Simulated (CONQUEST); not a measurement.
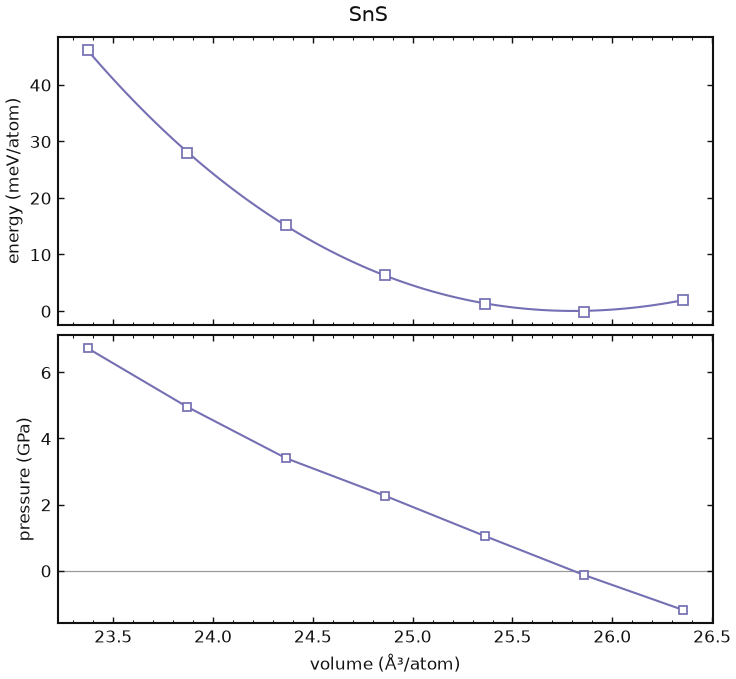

Method: DFT in numerical atomic orbitals with pseudopotentials, no spin polarisation; energies at scaled volumes of the given cell, shape and fractions fixed, counted from the fit's minimum, third-order Birch-Murnaghan fit (CONQUEST 1.3). Level: PBE.

| setting | value |
| --- | --- |
| k mesh | 7×7×3 |
| occupations | Fermi–Dirac |
| smearing width | 0.05 eV |
| potentials | PseudoDojo NC PBE |
| program settings | basis DZ, grid points 40,40,108 |

Cell as given: a = 4.148 Å, b = 4.177 Å, c = 11.480 Å, α = 90.00°, β = 90.00°, γ = 90.00°; 8 atoms.

Energy and pressure against volume for SnS, space group Cmcm (No. 63).

A third-order Birch–Murnaghan fit gives V0 = 25.81 Å³/atom, B0 = 54.4 GPa and B′ = 4.1. The energy is 46.20 meV/atom at volume 23.37 Å³/atom and 1.97 meV/atom at 26.35 Å³/atom; the lowest computed point is at volume 25.86 Å³/atom (−0.10 meV/atom). The pressure falls from 6.73 GPa at volume 23.37 Å³/atom to −1.19 GPa at 26.35 Å³/atom, and changes sign near 25.80 Å³/atom.

Limits of the calculation: small atomic basis; the atomic fractions, and in a volume scan the shape, are frozen while scaling, which makes layered, chain and framework solids too stiff.

The PBE equation of state behind this took 3.8 min (wall time) on one thread of Intel Xeon Platinum 8488C (Sapphire Rapids). The host was shared with other jobs, which can slow a run.
